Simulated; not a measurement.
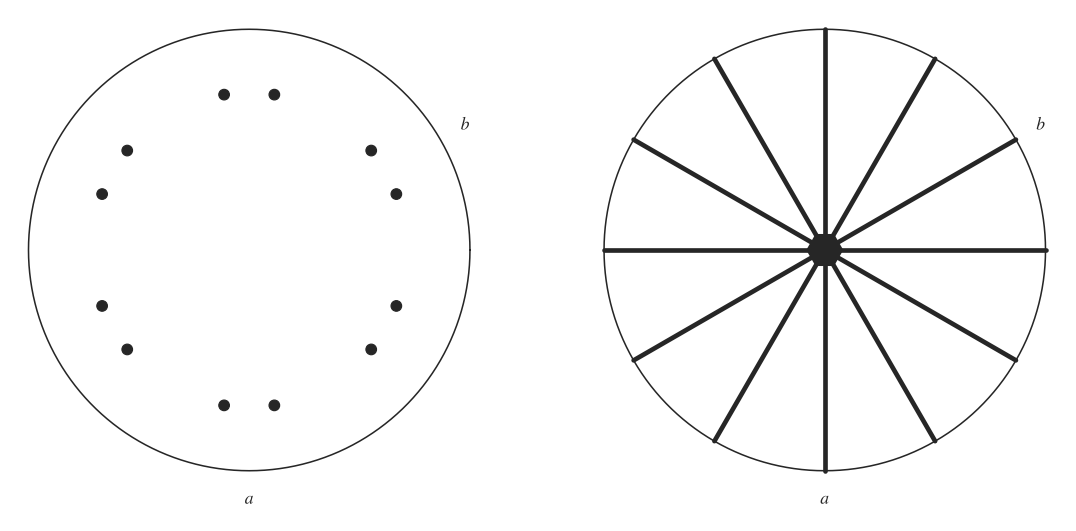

Stereographic projection: filled dots lie in the upper hemisphere, open rings in the lower; heavy lines are mirror planes (a heavy rim: a mirror in the plane of the page); lens, triangle, square and hexagon are 2-, 3-, 4- and 6-fold axes, a lens in an open square is −4, a triangle in an open hexagon −6; thin dashed diameters join the ends of axes that lie in the page; a small open circle marks inversion. The c axis points at the viewer. Left: one general form; right: the symmetry elements. Computed from the symmetry operations of a computed or model structure of composition AlP.

Identify the point group and its elements.

6mm (C6v), order 12, hexagonal system: one sixfold axis, six mirror planes.

Which physical properties does it allow?

It is not centrosymmetric; polar, so pyroelectricity and piezoelectricity are allowed; it is not chiral.

Timing: the run behind this (4 atoms in its input) took 23 s (wall time) on one thread of Intel Xeon 6975P-C (Granite Rapids), with a peak memory of 0.4 GiB. The host was shared with other jobs. The program was a development build.
